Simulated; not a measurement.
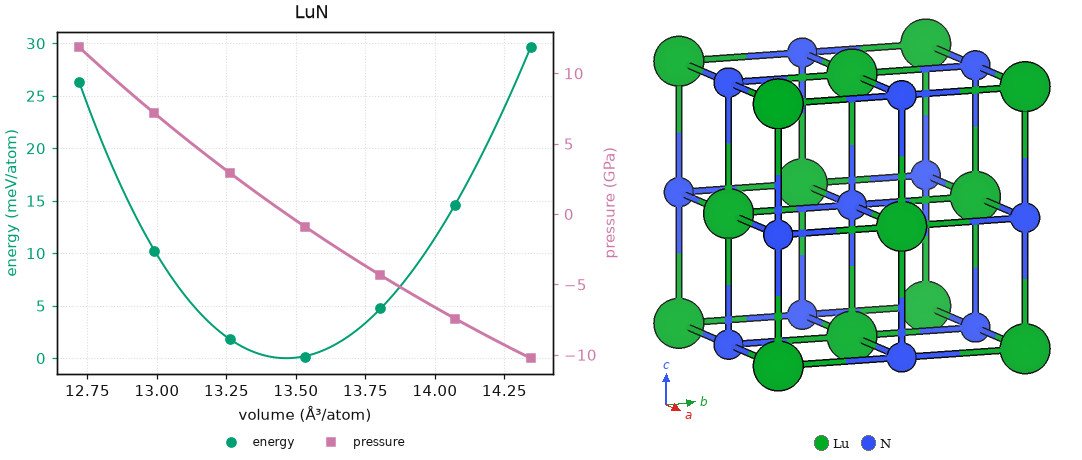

Energy and pressure against volume for LuN, space group Fm-3m (No. 225). The conventional cell is drawn beside the plot.

A third-order Birch–Murnaghan fit gives V0 = 13.46 Å³/atom, B0 = 185 GPa and B′ = 4.3. The energy is 26.33 meV/atom at volume 12.72 Å³/atom and 29.62 meV/atom at 14.34 Å³/atom; the lowest computed point is at volume 13.53 Å³/atom (0.15 meV/atom). The pressure falls from 11.85 GPa at volume 12.72 Å³/atom to −10.24 GPa at 14.34 Å³/atom, and changes sign near 13.47 Å³/atom.

Method: plane-wave DFT, no spin polarisation; energies at scaled volumes of the given cell, shape and fractions fixed, counted from the fit's minimum, third-order Birch-Murnaghan fit. Level: HSE06.

- k mesh: 6×6×6
- occupations: Fermi–Dirac
- smearing width: 0.05 eV
- potentials: built-in PAW
- wave cutoff: 420 eV
- density cutoff: 1680 eV

Cell as given: a = 3.370 Å, b = 3.370 Å, c = 3.370 Å, α = 60.00°, β = 60.00°, γ = 60.00°; 2 atoms.

Run time: the HSE06 equation of state behind this (2 atoms in its input) took 2.2 min on 2 threads of AMD EPYC 7R13 (Zen 3). The host was shared with other jobs. The program was a development build.
